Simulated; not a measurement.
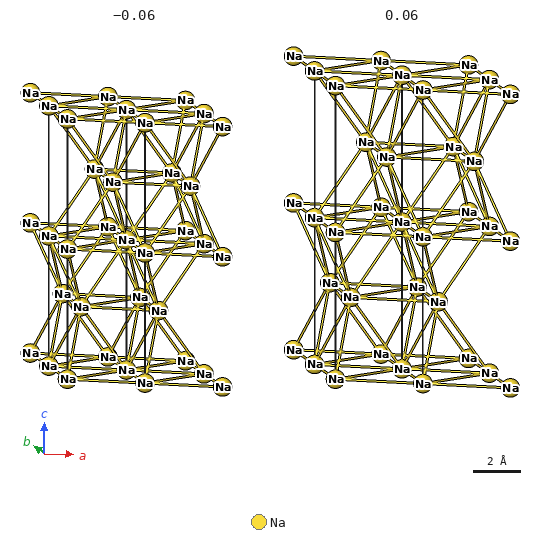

Solid Na (set up in P6_3/mmc), under equal strain along all axes (cell held, atoms fixed by symmetry), with energies (extrapolated to zero smearing) counted from the relaxed crystal, which is the row at zero. The picture shows the first and the last member. The picture is a ball-and-stick view of the cell of the calculation, repeated 2 × 2 × 1 with one cell outlined, seen slightly off an axis.

Computed with an electronic-structure code: DFT PBE, scalar-relativistic, plane waves, PAW. Set-up: plane-wave cutoff 420 eV; k-point mesh 18 × 18 × 6; occupations gaussian; smearing width 0.1 eV; no spin polarisation.

```tsv
strain	energy (meV/atom)	a (Å)	c (Å)
−0.06	34.15	3.519	11.472
−0.04	14.31	3.594	11.716
−0.02	?	?	?
0.0	0.00	3.744	12.204
0.02	3.09	3.819	12.448
0.04	11.66	3.893	12.692
0.06	24.90	3.968	12.936
```

Estimate the missing row from the others, and compare with the calculation.

A parabola through three neighbouring rows (−0.06, −0.04, 0.0) gives, with Lagrange weights, (−0.3333)(34.15) + (1.0000)(14.31) + (0.3333)(0.00) = 2.93 meV/atom. The calculation gives 3.37 meV/atom (a = 3.669 Å, c = 11.960 Å). The estimate is 0.44 meV/atom too low. From the first member to the last: Na–Na 3.519 → 3.968 Å.

The whole series:

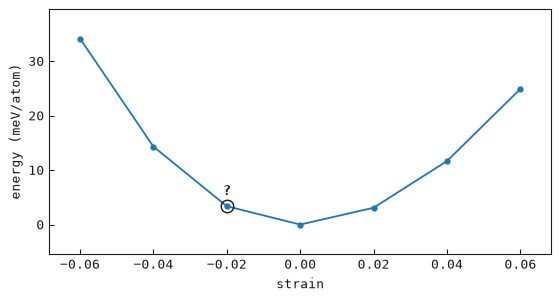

Timing: 7 of the runs behind this (PBE single point; inputs of 4 atoms) took 11 to 19 s of wall time each (median 16 s), on one thread of Arm Neoverse V2. Launch command: `dft run input.yaml --threads 1 --pin off --max-ram 2560MiB --backend cpu --events-out ev --progress --plain --runs-dir out`. The hosts were shared, and the program was a development build.
